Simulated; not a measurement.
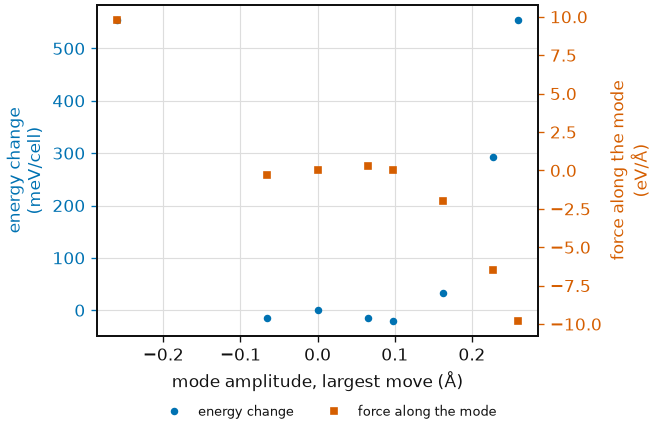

The plot gives the computed energy change and force along the mode against mode amplitude for KNbO₃, space group Pm-3m (No. 221).

Structure:
```yaml
crystal:
  lattice:
    - [4.02650, 0.00000, 0.00000]
    - [0.00000, 4.02650, 0.00000]
    - [0.00000, 0.00000, 4.02650]
  atoms:
    - { symbol: K, position: [0.00000, 0.00000, 0.00000] }
    - { symbol: Nb, position: [0.50000, 0.50000, 0.50000] }
    - { symbol: O, position: [0.00000, 0.50000, 0.50000] }
    - { symbol: O, position: [0.50000, 0.00000, 0.50000] }
    - { symbol: O, position: [0.50000, 0.50000, 0.00000] }
```

Displacement pattern for amplitude 1 (x, y, z for each atom, in the order of the cell):
```tsv
atom	x	y	z
K1	0.00	0.00	0.04
Nb2	0.00	0.00	-0.40
O3	0.00	0.00	0.62
O4	0.00	0.00	0.62
O5	0.00	0.00	1.00
```

Computed with an electronic-structure code: a normal mode of the cell frozen into a crystal at growing amplitude, by plane-wave density functional theory with PAW datasets, free energies less that of the undisturbed cell; scalar-relativistic. Level: PBE, no spin polarisation.

- wave cutoff: 420 eV
- k mesh: 8×8×8
- occupations: Gaussian
- smearing width: 0.05 eV
- k shift: (0, 0, 0) (mesh steps)
- start: relaxed

The points at mode amplitude −0.195, −0.065, 0.13 and 0.26 follow from computed ones by symmetry.

The points at mode amplitude −0.1950 Å, −0.1300 Å, 0.0325 Å, 0.1300 Å and 0.1950 Å are left out of the plot. What values does the calculation give there?

```csv
"mode amplitude, largest move (Å)",energy change (meV/cell),force along the mode (eV/Å)
-0.1950,126.8,3.9
-0.1300,-10.3,0.7
0.0325,-4.5,0.3
0.1300,-10.3,-0.7
0.1950,126.8,-3.9
```

Cost: 9 of the runs behind this (PBE single point; inputs of 5 atoms) took 2.7 to 6.4 s of wall time each (median 5 s), on 2 threads of Arm Neoverse V2. Launch command: `dft run input.yaml --threads 2 --pin off --max-ram 5120MiB --backend cpu --events-out ev --progress --plain --runs-dir out`. The hosts were shared, and the program was a development build.
